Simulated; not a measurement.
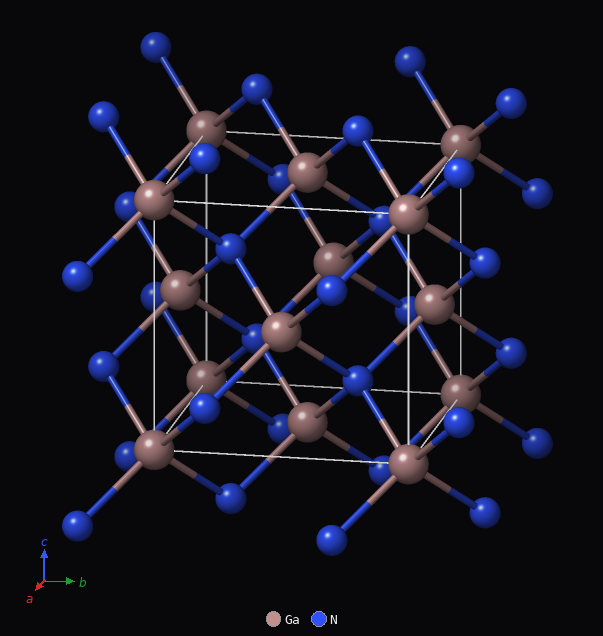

Shown here is a ball-and-stick view of the crystal, taken slightly off an axis. Atoms at the boundary of the conventional unit cell (the box) are drawn once for each face, edge or corner they touch. Some atoms of the next cells are drawn as well. Cell: a = 4.55 Å, b = 4.55 Å, c = 4.55 Å, α = 90.00°, β = 90.00°, γ = 90.00°.

It goes back to a structure listed in the Materials Project. Earlier steps of the study may have refined or changed the cell and positions. The program was used for an electronic-structure calculation on it.

In words:

Answer. The compound is GaN. The lattice is face-centred cubic and the space group F-43m (No. 216). Type of structure: zinc blende (sphalerite type). Cell content 4 Ga, 4 N; Z = 4. Ga sits among four N in a tetrahedral arrangement at about 2.0 Å. Each N atom is coordinated by four Ga in a tetrahedral arrangement at about 2.0 Å. The bonds build a three-dimensional framework.

The numbers come from an electronic-structure code, DFT PBE, scalar-relativistic, plane waves, PAW, using a kinetic-energy cutoff of 420 eV, k-points about 0.24 Å⁻¹ apart, Gaussian smearing of 0.02 eV, no spin polarisation.

Is it conducting or gapped at this level?

Answer. A semiconductor at this level, with a gap of 1.54 eV, direct.

Give the Bader charge of each element.

Answer. Ga +1.54 e; N -1.54 e.

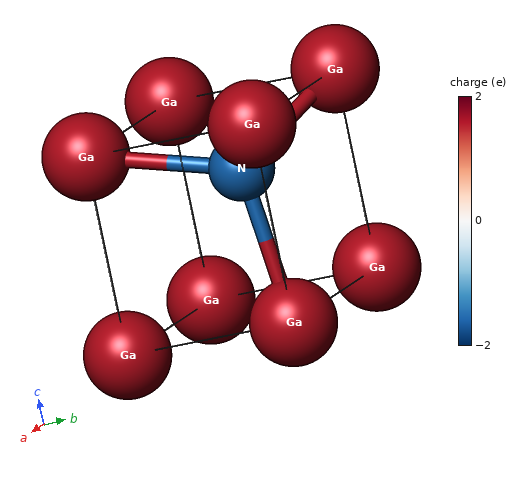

The atoms coloured by those charges. The run's cell of 2 atoms is drawn, so axes and origin can differ from the first picture.

Is the structure relaxed at this level of theory?

Answer. Yes. All forces vanish to within 0.01 eV/Å. The pressure is 0.0 GPa, close to zero.

A run of the PBE single point behind this (2 atoms in its input) took 20 s of wall time on one thread of Arm Neoverse V2. Command: `dft run input.yaml --threads 1 --pin off --max-ram 2560MiB --backend cpu --events-out ev --progress --plain --runs-dir out`. The host was shared, so the time is rough. The program was a development build.
